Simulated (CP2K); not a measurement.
## A series of single points on SbAs

System: SbAs (R3m, 2 atoms in the cell).
Method: Kohn-Sham DFT of a periodic cell, PBE, GTH-PBE with UZH-TZVP basis, no spin polarisation (CP2K 2026.2).

The 6 runs differ only in the geometry, by an even scaling of the cell at fixed fractional positions. The structure derives from a Materials Project entry.

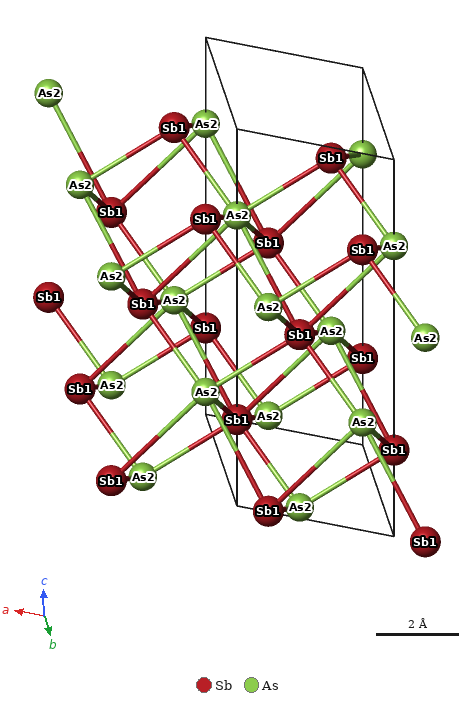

Figure 1. The structure of run 4 (ball-and-stick view of the cell 3 times as large as that of the calculation, set on its symmetry axes, repeated 2 × 2 × 1, seen at an oblique angle; atoms are numbered from 1 in the order of the input).

**Input of run 4**
```
&GLOBAL
  PROJECT sbas_eos
  RUN_TYPE ENERGY_FORCE
  PRINT_LEVEL LOW
&END GLOBAL
&FORCE_EVAL
  METHOD QS
  STRESS_TENSOR ANALYTICAL
  &DFT
    BASIS_SET_FILE_NAME BASIS_MOLOPT_UZH
    POTENTIAL_FILE_NAME POTENTIAL_UZH
    WFN_RESTART_FILE_NAME previous-RESTART.kp
    &MGRID
      CUTOFF 450
      REL_CUTOFF 60
      NGRIDS 4
    &END MGRID
    &QS
      METHOD GPW
      EPS_DEFAULT 1.0E-10
    &END QS
    &KPOINTS
      SCHEME MONKHORST-PACK 8 8 8
      GAMMA_CENTERED T
      SYMMETRY T
      SYMMETRY_BACKEND SPGLIB
    &END KPOINTS
    &SCF
      SCF_GUESS RESTART
      EPS_SCF 1.0E-6
      MAX_SCF 100
      ADDED_MOS 10
      CHOLESKY OFF
      EPS_EIGVAL 1.0E-7
      &DIAGONALIZATION ON
        ALGORITHM STANDARD
      &END DIAGONALIZATION
      &MIXING ON
        METHOD BROYDEN_MIXING
        ALPHA 0.4
        BETA 1.5
        NBUFFER 8
      &END MIXING
      &SMEAR ON
        METHOD FERMI_DIRAC
        ELECTRONIC_TEMPERATURE 580.23
      &END SMEAR
    &END SCF
    &XC
      &XC_FUNCTIONAL
        &GGA_X_PBE
        &END GGA_X_PBE
        &GGA_C_PBE
        &END GGA_C_PBE
      &END XC_FUNCTIONAL
    &END XC
    &PRINT
      &KPOINTS ON
      &END KPOINTS
      &MULLIKEN ON
      &END MULLIKEN
      &MO ON
        ENERGIES T
        OCCUPATION_NUMBERS T
        &EACH
          QS_SCF 0
        &END EACH
        ADD_LAST NUMERIC
      &END MO
    &END PRINT
  &END DFT
  &SUBSYS
    &CELL
      ABC 4.4248263642 4.4248263641 4.4248263641
      ALPHA_BETA_GAMMA 55.0881542044 55.0881542036 55.0881542033
      PERIODIC XYZ
    &END CELL
    &COORD
      SCALED
      Sb  0.7709015900 0.7709015900 0.7709015900
      As  0.2291004100 0.2291004100 0.2291004100
    &END COORD
    &KIND Sb
      BASIS_SET TZVP-MOLOPT-PBE-GTH-q5
      POTENTIAL GTH-PBE-q5
    &END KIND
    &KIND As
      BASIS_SET TZVP-MOLOPT-PBE-GTH-q5
      POTENTIAL GTH-PBE-q5
    &END KIND
    &PRINT
      &ATOMIC_COORDINATES ON
      &END ATOMIC_COORDINATES
      &CELL ON
      &END CELL
    &END PRINT
  &END SUBSYS
  &PRINT
    &FORCES ON
    &END FORCES
    &STRESS_TENSOR ON
    &END STRESS_TENSOR
  &END PRINT
&END FORCE_EVAL
```

Command:
```bash
OMP_NUM_THREADS=1 cp2k.psmp -i sbas_eos.inp -o sbas_eos.out
```

Lattice vectors (Å) and fractional positions of run 4:
```
   4.424826    0.000000    0.000000
   2.532396    3.628506    0.000000
   2.532396    1.320759    3.379593
Sb  0.770902  0.770902  0.770902
As  0.229100  0.229100  0.229100
```

Run 5 has the same physical settings and fractional positions; its lattice vectors (Å) are:
```
   4.453560    0.000000    0.000000
   2.548841    3.652069    0.000000
   2.548841    1.329336    3.401540
```

**Results, with one run withheld**

| run | volume per atom (Å³) | free energy per atom, from the lowest run given (meV) | pressure (GPa) |
| --- | --- | --- | --- |
| 1 | 25.003 | 45.51 | 6.57 |
| 2 | 25.535 | 26.57 | 4.87 |
| 3 | 26.067 | 13.01 | 3.33 |
| 4 | 27.131 | 0.00 | 0.68 |
| 5 | 27.663 | ? | ? |
| 6 | 28.194 | 2.89 | −1.47 |

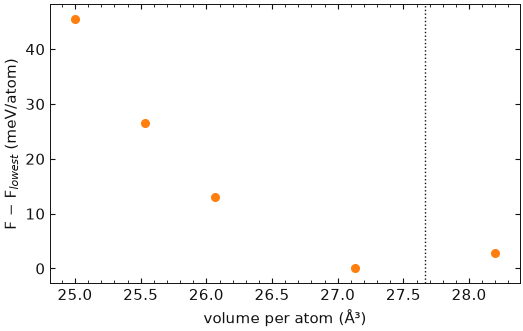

Figure 2. Free energy per atom of the runs given; the dotted line marks run 5.

Estimate the energy of run 5 from the others.

A cubic polynomial in V^(−2/3) (the Birch–Murnaghan form), fitted to the 5 runs given, misses them by under 0.01 meV per atom. With x = V^(−2/3) − 0.11294 Å⁻², it reads F = 7.8598 + 5630.8 x + 9.3298e+05 x² + 7.8721e+05 x³ (meV per atom). At run 5 it gives −0.34 meV per atom, and the run itself gives −0.34. The slope of the fit gives a pressure −dF/dV of −0.45 GPa there, and the run prints −0.45 GPa. The fit has its minimum at 27.444 Å³ per atom, where V d²F/dV² gives 58 GPa. Cell shape and fractional positions are held, so this is the stiffness under even scaling; the relaxed bulk modulus wasn't computed.

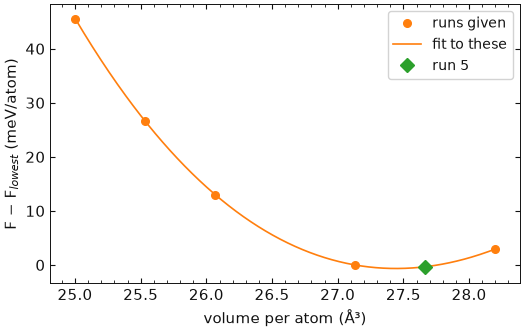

Figure 3. The fit and the withheld run.

**Some lines of the output (run 5)**
```
[...]
 CELL| Volume [angstrom^3]:                                            55.325039
 CELL_REF| Volume [angstrom^3]:                                        55.325039
                        Smear method:                                FERMI_DIRAC
  Step     Update method      Time    Convergence         Total energy    Change
  Fermi energy:                                                 0.18448752290681
  Total energy:                                               -11.84267331039928
  Total energy (extrapolated to T->0):                        -11.84264847611396
 MO| E(Fermi):            0.184488 a.u.          5.020161 eV
 MO| Band gap:            0.168884 a.u.          4.595560 eV
 MO| Band gap:            0.194605 a.u.          5.295470 eV
 MO| Band gap:            0.197693 a.u.          5.379513 eV
 MO| Band gap:            0.181206 a.u.          4.930865 eV
 MO| Band gap:            0.183011 a.u.          4.979973 eV
 MO| Band gap:            0.171488 a.u.          4.666423 eV
```

Time and hardware: 6 timed runs behind this (PBE single point; inputs of 2 atoms) took 14 to 17 s of wall time each (median 16 s), on one thread of Arm Neoverse V1. The hosts were shared, so the times are rough.
